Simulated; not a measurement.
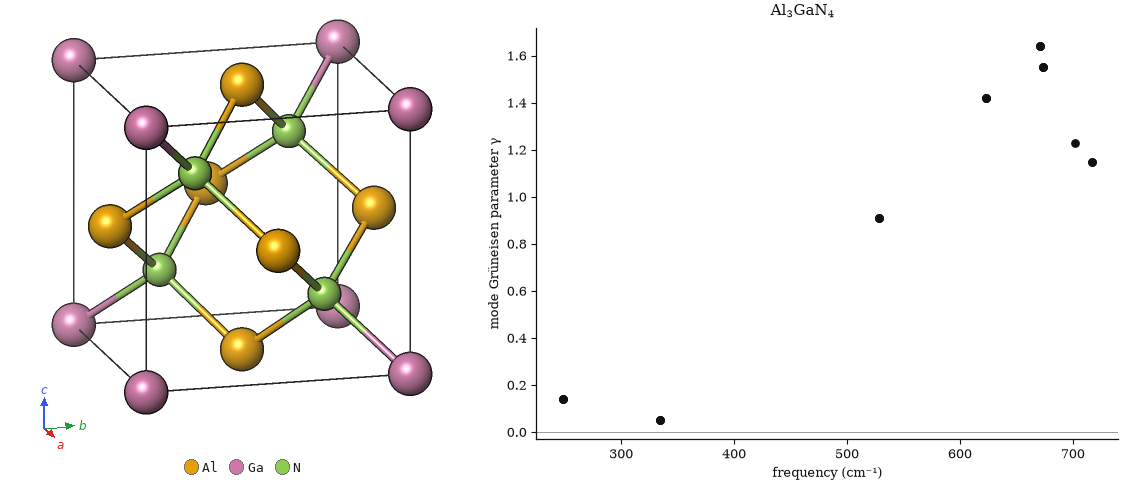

How it was computed, with an electronic-structure code: mode Grüneisen parameters, minus d ln(frequency) over d ln(volume), from cells at 0.98 and 1.02 times the rest volume with shape and atoms relaxed, modes matched by rank; plane waves with PAW datasets, Γ-centred k mesh. Level: LDA, no spin polarisation.

- wave cutoff: 420 eV
- k mesh: 6×6×6
- occupations: fixed
- phonon method: linear response
- q mesh: 1×1×1

The given structure:
```
CELL_PARAMETERS angstrom
4.37022 0.00000 0.00000
0.00000 4.37022 0.00000
0.00000 0.00000 4.37022
ATOMIC_POSITIONS crystal
Al 0.50000 0.50000 0.00000
Al 0.50000 0.00000 0.50000
Al 0.00000 0.50000 0.50000
Ga 0.00000 0.00000 0.00000
N 0.74489 0.74489 0.25511
N 0.74489 0.25511 0.74489
N 0.25511 0.74489 0.74489
N 0.25511 0.25511 0.25511
```

Caption: Mode Grüneisen parameters against frequency for Al₃GaN₄, space group P-43m (No. 215). The cell is drawn beside the plot.

They run from 0.05 to 1.64.

Wall-clock times: LDA relaxation (2 runs, 8 atoms), 7 to 9.9 s each; LDA cell relaxation (8 atoms), 24 s; LDA phonon run (3 runs), 92 s to 1.8 min each. They ran on 2 threads of Intel Xeon at 2.7 GHz or virtual AMD Turin (Zen 5). Each time covers all that its run computed. The hosts were shared, and the program was a development build.
